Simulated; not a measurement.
**Single-point calculation, with input and output: Al$_{14}$BiP$_{16}$ (part 2 of 2)**

Al$_{14}$BiP$_{16}$ (defect cell, 31 atoms in the cell); DFT, PBEsol, plane waves, PAW, spin-polarised; cutoff 420 eV, 2×2×2 k-mesh, Gaussian smearing of 0.02 eV, collinear spins. The structure derives from a Materials Project entry. Some settings of this run were made unusual or wrong on purpose.

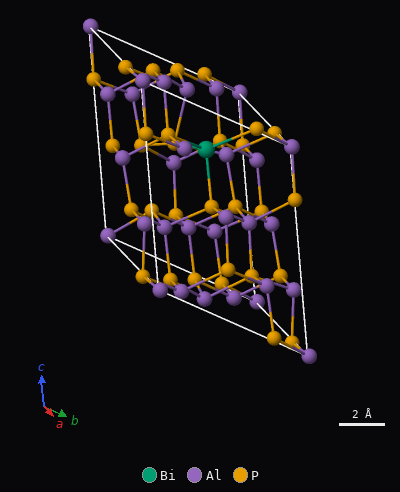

*The structure (ball-and-stick view of the cell of the calculation, seen slightly off an axis). An atom can appear more than once, as a periodic image.*

Output, continued
```
--- Forces (eV/Å), atoms counted from 1 ---
  atom   1  Bi    -0.00167737    -0.00192382    -0.00192382
  atom   2  Al     0.00833446    -0.00076048    -0.00171278
  atom   3  Al     0.00446845    -0.00186094    -0.00186094
  atom   4  Al    -0.00324562     0.00249939    -0.00180708
  atom   5  Al     0.00833446    -0.00171278    -0.00076048
  atom   6  Al    -0.00324562    -0.00180708     0.00249939
  atom   7  Al    -0.00579010     0.00196747    -0.00272009
  atom   8  Al    -0.00040486     0.00161109     0.00054713
  atom   9  Al    -0.00579010    -0.00272009     0.00196747
  atom  10  Al    -0.00040486     0.00054713     0.00161109
  atom  11  Al    -0.00087208    -0.00024043     0.00578135
  atom  12  Al     0.00294081     0.00176189     0.00176189
  atom  13  Al     0.00412983     0.00258245    -0.00576882
  atom  14  Al     0.00412983    -0.00576882     0.00258245
  atom  15  Al    -0.00087208     0.00578135    -0.00024043
  atom  16  P      0.00590188    -0.00604816    -0.00604816
  atom  17  P     -0.00032490     0.00074864    -0.00104318
  atom  18  P      0.00209305     0.00535304     0.00535304
  atom  19  P      0.00039214     0.00000164    -0.00074056
  atom  20  P     -0.00032490    -0.00104318     0.00074864
  atom  21  P      0.00039214    -0.00074056     0.00000164
  atom  22  P      0.00236271    -0.00181871    -0.00203196
  atom  23  P     -0.00310594     0.00030618    -0.00344353
  atom  24  P      0.00236271    -0.00203196    -0.00181871
  atom  25  P     -0.00326022     0.00312804     0.00312804
  atom  26  P     -0.00310594    -0.00344353     0.00030618
  atom  27  P     -0.00581440    -0.00045012     0.00483860
  atom  28  P      0.00072812     0.00088644     0.00088644
  atom  29  P     -0.00125868    -0.00150181     0.00185897
  atom  30  P     -0.00125868     0.00185897    -0.00150181
  atom  31  P     -0.00581440     0.00483860    -0.00045012
  max |Σ_I F_I| component: 1.81e-7 eV/Å
--- Band table (eV; the first three rows and the last of 6) ---
  k-point 0 ↑: bands = ["-17.4587", "-17.4489", "-17.3948", "-17.3937", "-17.3847", "-6.8983", "-6.0559", "-5.7054", "-5.6539", "-5.0888", "-4.7611", "-4.6235", "-4.5343", "-4.4722", "-4.4216", "-4.3975", "-4.3957", "-4.3777", "-4.1034", "-4.0694", "-3.8394", "-2.9514", "0.0121", "0.0233", "0.1645", "0.1820", "0.2276", "0.2454", "0.2764", "0.2882", "0.3327", "0.3958", "0.8050", "1.6350", "1.8029", "1.8750", "2.0723", "2.1067", "2.1330", "2.2496", "2.3054", "2.4101", "2.4551", "2.4998", "2.5183", "2.5596", "2.6670", "2.7287", "2.7902", "3.3493", "3.4198", "3.5155", "3.5776", "3.5803", "3.6126", "3.6562", "3.6971", "3.7955", "3.8471", "3.9460", "4.1032", "4.6456", "4.6556", "4.7264", "4.7491", "4.7824", "4.7930", "5.3393", "5.3502", "6.3924", "7.1308", "7.1762", "7.4944", "7.7055", "7.7217", "7.8084", "7.8473", "7.8565", "7.9545", "7.9779", "8.0686", "8.1694", "8.3408", "8.3475", "8.4183", "9.3694", "9.6355", "9.7695", "9.8218", "9.9359", "10.0021", "10.1000", "10.1943", "10.2324", "10.2739", "10.3061", "10.3312", "10.3725", "10.3937", "10.4460"]
  k-point 1 ↑: bands = ["-17.4587", "-17.4489", "-17.3948", "-17.3937", "-17.3847", "-6.9257", "-6.0522", "-5.6418", "-5.2966", "-5.2345", "-4.9338", "-4.8698", "-4.7639", "-4.6670", "-4.5561", "-4.3373", "-4.2063", "-4.1882", "-4.0523", "-3.8712", "-3.6981", "-2.9973", "-0.1395", "-0.0546", "0.0142", "0.1141", "0.1624", "0.2136", "0.2677", "0.3301", "0.4632", "0.7416", "1.4336", "1.5521", "1.5874", "1.6231", "1.7131", "1.7802", "1.8646", "2.0120", "2.2669", "2.4700", "2.5556", "2.7086", "2.8568", "3.0192", "3.0955", "3.1733", "3.2431", "3.2701", "3.2770", "3.3234", "3.3578", "3.3900", "3.5124", "3.5624", "3.6012", "3.7521", "4.0025", "4.1471", "4.2085", "4.2991", "4.3377", "4.4550", "4.5409", "4.5971", "4.6687", "5.1358", "5.3114", "6.5903", "6.9038", "7.4312", "7.6478", "7.8650", "8.0463", "8.1859", "8.3052", "8.4098", "8.5842", "8.6583", "8.6954", "8.7300", "8.8246", "8.9245", "8.9753", "9.0275", "9.0759", "9.1302", "9.3465", "9.4430", "9.5248", "9.6402", "9.7564", "9.8256", "9.8923", "9.9408", "10.0621", "10.1423", "10.2201", "10.3213"]
  k-point 2 ↑: bands = ["-17.4587", "-17.4489", "-17.3948", "-17.3937", "-17.3847", "-6.9281", "-6.0421", "-5.6047", "-5.3558", "-5.2475", "-4.9707", "-4.8750", "-4.7301", "-4.6118", "-4.5561", "-4.3036", "-4.2821", "-4.1781", "-4.0767", "-3.8469", "-3.6401", "-3.0532", "-0.0499", "-0.0149", "0.0321", "0.0513", "0.1320", "0.1855", "0.2797", "0.3380", "0.4048", "0.8384", "1.3339", "1.4859", "1.5668", "1.5905", "1.7721", "1.8167", "1.8264", "1.9698", "2.3926", "2.4139", "2.5828", "2.7753", "2.9605", "3.0183", "3.0607", "3.1535", "3.1601", "3.2639", "3.3024", "3.3318", "3.3510", "3.4440", "3.4558", "3.5299", "3.6272", "3.6953", "4.0752", "4.1073", "4.2623", "4.3156", "4.3440", "4.4332", "4.5028", "4.6118", "4.6689", "5.2107", "5.2856", "6.4781", "6.8823", "7.2200", "7.7710", "7.8730", "8.0657", "8.2668", "8.3257", "8.4844", "8.5667", "8.6624", "8.7026", "8.7583", "8.8121", "8.8516", "9.0020", "9.0308", "9.1317", "9.1752", "9.3467", "9.5599", "9.5670", "9.6231", "9.7447", "9.7896", "9.8776", "9.9560", "10.0221", "10.0951", "10.2483", "10.3596"]
  k-point 2 ↓: bands = ["-17.4581", "-17.4481", "-17.3945", "-17.3929", "-17.3844", "-6.9154", "-6.0020", "-5.5638", "-5.3456", "-5.2126", "-4.9525", "-4.8551", "-4.6991", "-4.5869", "-4.5245", "-4.2776", "-4.2676", "-4.1485", "-3.9724", "-3.7233", "-3.5884", "-2.9985", "-0.0334", "-0.0021", "0.0518", "0.0732", "0.1492", "0.2072", "0.3021", "0.3605", "0.4423", "0.8776", "1.3732", "1.5084", "1.5894", "1.6012", "1.7964", "1.8485", "1.8491", "2.0047", "2.4373", "2.4383", "2.6066", "2.7993", "3.0049", "3.0471", "3.0754", "3.1772", "3.1800", "3.2845", "3.3448", "3.3525", "3.3816", "3.4720", "3.4886", "3.5901", "3.6819", "3.7339", "4.0994", "4.1365", "4.2910", "4.3354", "4.3781", "4.4551", "4.5566", "4.6562", "4.7192", "5.4080", "5.5168", "6.5107", "6.9043", "7.2406", "7.8072", "7.8924", "8.0958", "8.2841", "8.3460", "8.5149", "8.5861", "8.6840", "8.7184", "8.7787", "8.8336", "8.8724", "9.0227", "9.0534", "9.1522", "9.1960", "9.3827", "9.5808", "9.5948", "9.6488", "9.7707", "9.8091", "9.8921", "9.9822", "10.0407", "10.1253", "10.2669", "10.3848"]
```

This output came from the following input.

Input file
```yaml
crystal:
  lattice:
    - [5.4711284521, -5.4711284521, -5.4711284521]
    - [-5.4711284521, -5.4711284521, 5.4711284521]
    - [-5.4711284521, 5.4711284521, -5.4711284521]
  atoms:
    - { symbol: Bi, position: [0.7193173173, 0.5072277612, 0.7572277612] }
    - { symbol: Al, position: [0.2541368288, 0.493834755, 0.2591334103] }
    - { symbol: Al, position: [0.2730535799, 0.7630955038, 0.0130955038] }
    - { symbol: Al, position: [0.0109508715, 0.2604613165, 0.7594443196] }
    - { symbol: Al, position: [0.2541368288, 0.0091334103, 0.743834755] }
    - { symbol: Al, position: [0.0109508715, 0.5094443196, 0.5104613165] }
    - { symbol: Al, position: [0.0097934426, 0.754031764, 0.2593708165] }
    - { symbol: Al, position: [0.7502778103, 0.2422101128, 0.003445762] }
    - { symbol: Al, position: [1.0097934426, 1.0093708165, 1.004031764] }
    - { symbol: Al, position: [0.7502778103, 0.753445762, 0.4922101128] }
    - { symbol: Al, position: [0.4938914126, 0.2468522538, 0.2451142839] }
    - { symbol: Al, position: [0.7851256526, 0.0136439001, 0.2636439001] }
    - { symbol: Al, position: [0.4788959811, 0.4890843202, -0.0247837716] }
    - { symbol: Al, position: [0.4788959811, 0.7252162284, 0.7390843202] }
    - { symbol: Al, position: [0.4938914126, -0.0048857161, 0.4968522538] }
    - { symbol: P, position: [0.0483684756, 0.281433436, 0.531433436] }
    - { symbol: P, position: [1.0016762651, 0.496515485, 0.2528971089] }
    - { symbol: P, position: [1.0266921823, 0.7687581952, 1.0187581952] }
    - { symbol: P, position: [0.7517185969, 0.2396189811, 0.7512857873], spin: 0.13 }
    - { symbol: P, position: [1.0016762651, 1.0028971089, 0.746515485] }
    - { symbol: P, position: [0.7517185969, 0.5012857873, 0.4896189811], spin: 0.13 }
    - { symbol: P, position: [0.7463883488, 0.7424004382, 0.233911022] }
    - { symbol: P, position: [0.5032690498, 0.2545635499, -0.0012330476] }
    - { symbol: P, position: [0.7463883488, 0.983911022, 0.9924004382] }
    - { symbol: P, position: [0.3537039382, 0.4106927318, 0.6606927318], spin: 0.12 }
    - { symbol: P, position: [0.5032690498, 0.7487669524, 0.5045635499] }
    - { symbol: P, position: [0.2535308201, 0.2478399492, 0.262924165] }
    - { symbol: P, position: [0.5295421522, 0.0143362315, 0.2643362315] }
    - { symbol: P, position: [0.2525689236, 0.5077843527, 1.0141051057] }
    - { symbol: P, position: [0.2525689236, 0.7641051057, 0.7577843527] }
    - { symbol: P, position: [0.2535308201, 0.012924165, 0.4978399492] }
basis:
  ecutwfc: 420
  xc_grid: 2
kpoints:
  mp_grid: { grid: [2, 2, 2], shift: [0.5, 0.5, 0.5] }
hamiltonian:
  xc: pbesol
scf:
  occupations: { method: gaussian, width: 0.02 }
  convergence: { dr2_threshold: 1.0e-14 }
  max_iter: 100
output:
  forces: true
  eigenvalues: true
magnetization:
  spin_polarized: true
```

Launch command:
```bash
dft run input.yaml --threads 4 --pin off --max-ram 10240MiB --backend cpu --events-out ev --progress --plain --runs-dir out
```

Outcome

- outcome: converged
- electrons treated: 137
- free energy: −31438.5681 eV
- Fermi energy: 5.521 eV
- gap on the k-point mesh: none (metallic)
- net moment of the cell: 1.00 μB
- integrated absolute moment: 1.04 μB
- largest force (length of the vector): 0.010 eV/Å
- hardware: 4 threads of Intel Xeon @ 2.50GHz (Skylake/Cascade Lake), 32 GiB of memory available, shared host
- wall time: 29 s (CPU time 1.9 min)
- peak memory: 1.7 GiB

Remarks

A setting was made wrong on purpose: an extremely tight threshold (`scf.convergence.dr2_threshold`). The threshold was met all the same, at the cost of more iterations.
